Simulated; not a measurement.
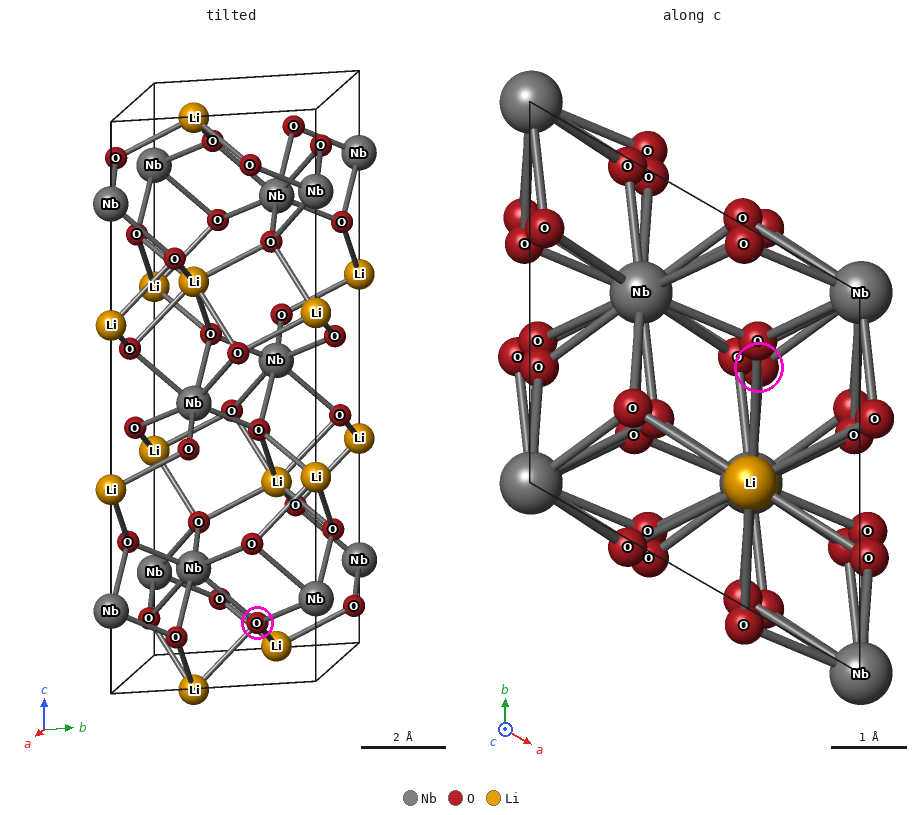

Figure: ball-and-stick view slightly off an axis and along the c axis. The frame is the drawn cell (a repeat of the simulation cell); atoms at its boundary are shown with their periodic copies.

The bonds drawn are Li–O up to 2.52 Å, Nb–O up to 2.37 Å (cut-off distances).

The composition is LiNbO₃.

**To which atoms is each Nb bonded?**

Six O in a distorted octahedral arrangement at about 1.9 to 2.1 Å. Not all metal-metal contacts are counted.

**Describe the circled atom and its bonds.**

It is an oxygen atom, bonded to two Li and two Nb (about 2.1 to 2.2 Å to Li, 1.9 to 2.1 Å to Nb).

**Does the bonding give isolated units, chains, sheets or a framework?**

With all bonds counted the structure is a three-dimensional framework. Leaving out the bonds to Li, what remains is NbO3 layers parallel to (001).

The structure comes from a structure as deposited in the Crystallography Open Database. The cell was then strained or its atoms displaced on purpose. The program was used for an electronic-structure calculation on it.

The LDA single point behind this (10 atoms in its input) took 5 s of wall time on 2 threads of AMD EPYC 9R45 (Zen 5), with a peak memory of 0.69 GiB. Launch command: `dft run input.yaml --threads 2 --pin off --max-ram 5120MiB --backend cpu --events-out ev --progress --plain --runs-dir out`. The host was shared with other jobs. The program was a development build.
